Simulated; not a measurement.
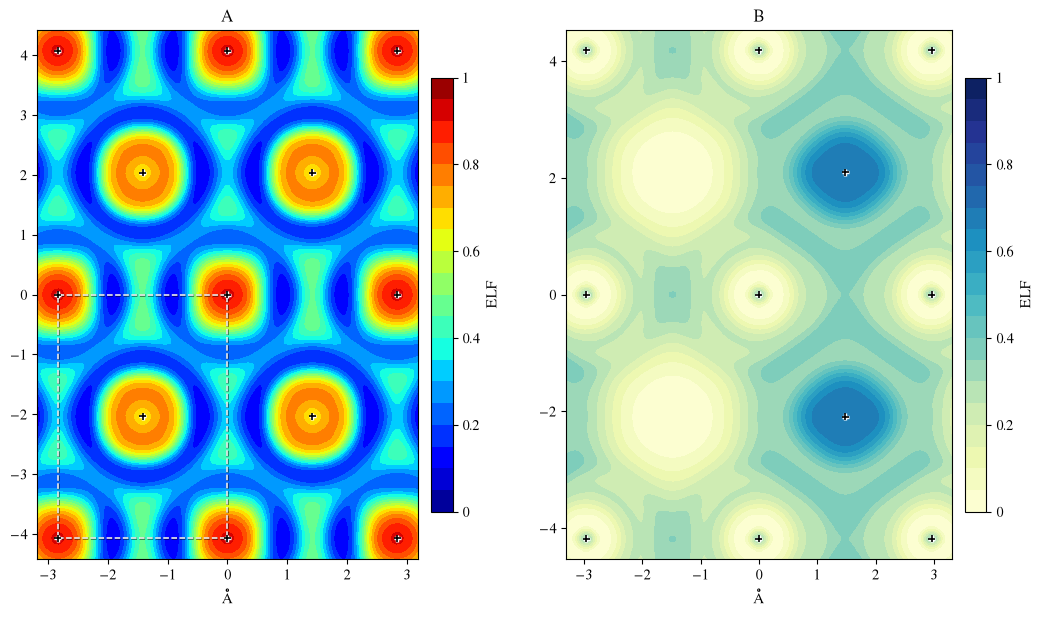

The ELF of 2 systems, each on a plane through atoms (crosses mark nuclei in the plane).

These are results of DFT PBEsol, scalar-relativistic, plane waves, PAW, not measurements.

System 1: Ga₂Pt, the (101) plane of the conventional cell. Space group Fm-3m.

```
Ga Pt
1.0
     5.91944    0.00000    0.00000
     0.00000    5.91944    0.00000
     0.00000    0.00000    5.91944
Ga Pt
8 4
Cartesian
  1.4799 1.4799 1.4799
  4.4396 4.4396 1.4799
  4.4396 1.4799 4.4396
  1.4799 4.4396 4.4396
  4.4396 1.4799 1.4799
  1.4799 4.4396 1.4799
  1.4799 1.4799 4.4396
  4.4396 4.4396 4.4396
  0.0000 0.0000 0.0000
  2.9597 2.9597 0.0000
  2.9597 0.0000 2.9597
  0.0000 2.9597 2.9597
```

System 2: MnV, the (011̄) plane of the conventional cell. Space group P4/mmm; changed on purpose from its base cell (strain along c alone, the other axes held, atoms relaxed: +3.0 %); computed pressure about −7 GPa in this cell; computed without spin polarisation.

```xyz
2
Lattice="2.8370 0.0000 0.0000 0.0000 2.8370 0.0000 0.0000 0.0000 2.9221" Properties=species:S:1:pos:R:3 pbc="T T T"
Mn    0.0000    0.0000    0.0000
V     1.4185    1.4185    1.4611
```

**Match each panel to its system.**

Panel A is system 2, MnV: the plane holds Mn and V. Mn–V (2.48 Å): the ELF is about 0.25 at the midpoint; no shared electron pair shows on this line. Panel B is system 1, Ga₂Pt: the plane holds Ga and Pt. Ga–Pt (2.56 Å): the ELF is about 0.40 at the midpoint.

Wall-clock times: PBEsol single point (2 atoms), 14 s on one thread of Arm Neoverse V2; PBEsol cell relaxation (3 atoms), 21 s on one thread of Arm Neoverse V1. Launch command: `dft run input.yaml --threads 1 --pin off --max-ram 2560MiB --backend cpu --events-out ev --progress --plain --runs-dir out`. The times give a sense of scale, and aren't a controlled comparison. The hosts were shared with other jobs. The program was a development build.
